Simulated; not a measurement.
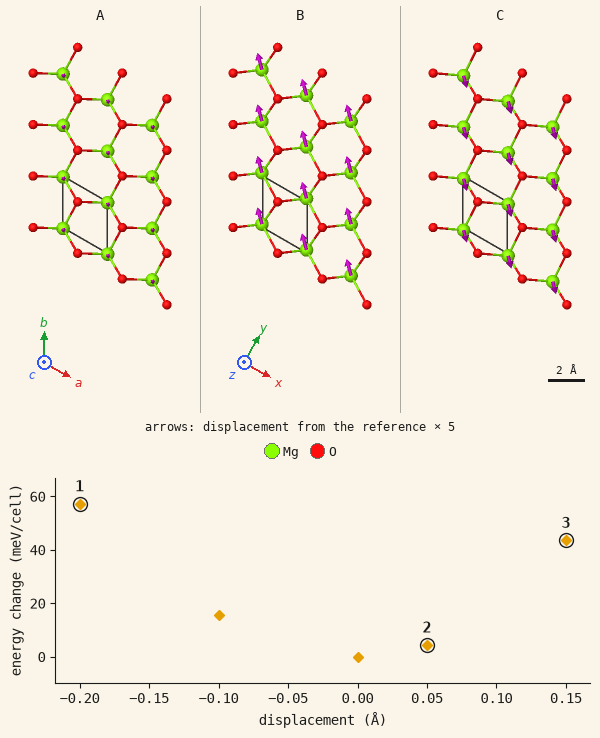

Solid MgO (P-6m2): the whole Mg sublattice is shifted rigidly, along Cartesian [1 -1 0], all else fixed. The frames are shuffled; the numbered points of the plot belong to them. A ball-and-stick model of the cell of the calculation, repeated 2 × 3 × 3 with one cell outlined, seen along the c axis. Purple arrows: displacements from the reference.

Theory: DFT r2SCAN, scalar-relativistic, plane waves, PAW. Set-up: plane-wave cutoff 500 eV; k-point mesh 9 × 9 × 8; occupations gaussian; smearing width 0.05 eV; no spin polarisation. Energies (free energies at the smearing named) are counted from the cell as listed in its source, which wasn't relaxed.

Match the frames to the points.

Answer. Point 1 is frame B (the displacement −0.20 Å, 57.3 meV/cell); 2 is frame A (the displacement 0.05 Å, 4.4 meV/cell); 3 is frame C (the displacement 0.15 Å, 43.6 meV/cell). Of the computed points the lowest is at the displacement 0.00 Å, 0.0 meV/cell. At the ends of the scan the energy is 57.3 meV/cell (−0.20 Å) and 43.6 meV/cell (0.15 Å). A fit over the points gives a curvature at zero of about 3.4 eV/Å² per cell. At the highest point the shortest interatomic distance is 2.06 Å, against 2.16 Å in the reference. The distortion takes the space group from P-6m2 to Pm.

Cost: 5 of the runs behind this (r2SCAN single point; inputs of 2 atoms) took 4.7 to 11 s of wall time each (median 11 s), on one thread (processor not recorded). Launch command: `dft run input.yaml --threads 1 --pin off --max-ram 1228MiB --backend cpu --events-out ev --progress --plain --runs-dir out`. The program was a development build.
